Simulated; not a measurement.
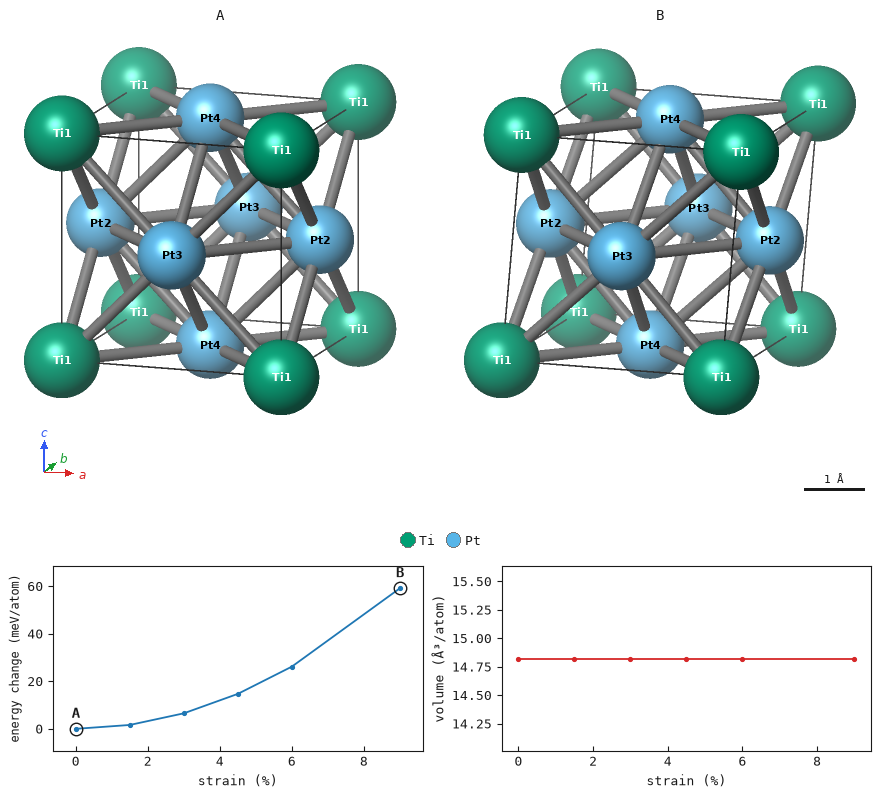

Members of a series of calculations on a crystal of TiPt$_{3}$ (set up in Pm-3m), marked on the first curve. A ball-and-stick model of the cell of the calculation, seen slightly off an axis.

The calculation used DFT PBEsol, scalar-relativistic, plane waves, PAW. Settings: plane-wave cutoff 420 eV; k-point mesh 14 × 14 × 14; occupations gaussian; smearing width 0.1 eV; no spin polarisation.

> Which kind of strain is it, and how does the structure respond?

Shear of c along a, cell held, atoms relaxed. A (strain 0.0 %): energy change 0.0 meV/atom, volume 14.82 Å³ per atom. B (strain 9.0 %): energy change 59.1 meV/atom, volume 14.82 Å³ per atom. The rest compares A with B. The drawn cell changes at constant volume: a = b unchanged at 3.899 Å, c 3.899 → 3.915 Å (+0.4 %), β 90.0° → 84.9°. Some distances before and after: Pt–Ti 2.757 → 2.636 to 2.884 Å, Pt–Pt 2.757 → 2.636 to 2.884 Å.

Time and hardware: 6 of the runs behind this (PBEsol single point; inputs of 4 atoms) needed 9.9 s to 1.8 min of wall time each (median 69 s), on one thread of Arm Neoverse V2. The hosts were shared with other jobs. The program was a development build.
